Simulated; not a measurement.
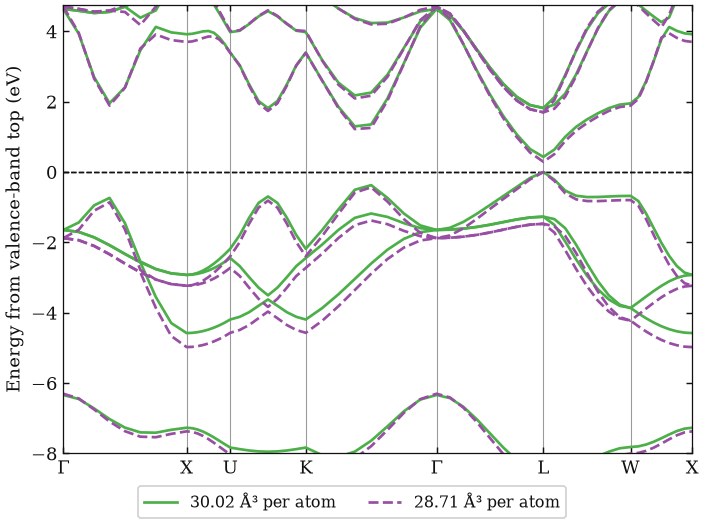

Band structures of PbSe, space group Fm-3m, 2 atoms in the cell, in two conditions, on a common k axis. Each is counted from its own valence-band top. Computed with an electronic-structure code: DFT, PBE, PAW with the program's default frozen-core files, scalar-relativistic, no spin polarisation.

Q: What does the change do to the gap?

A: At 30.02 Å³ per atom the gap along the path is 0.43 eV, direct; at 28.71 Å³ per atom the gap along the path is 0.29 eV, direct. The change is −0.14 eV from the first to the second.

The top valence band spans 2.9 eV in the first set and 3.2 eV in the second.

Spin-orbit coupling is left out, which matters for Pb.

Run times: of two timed runs behind this (inputs of 2 atoms), the shorter took 11 s of wall time and the longer 19 s, on one thread (processor not recorded). The program was a development build.
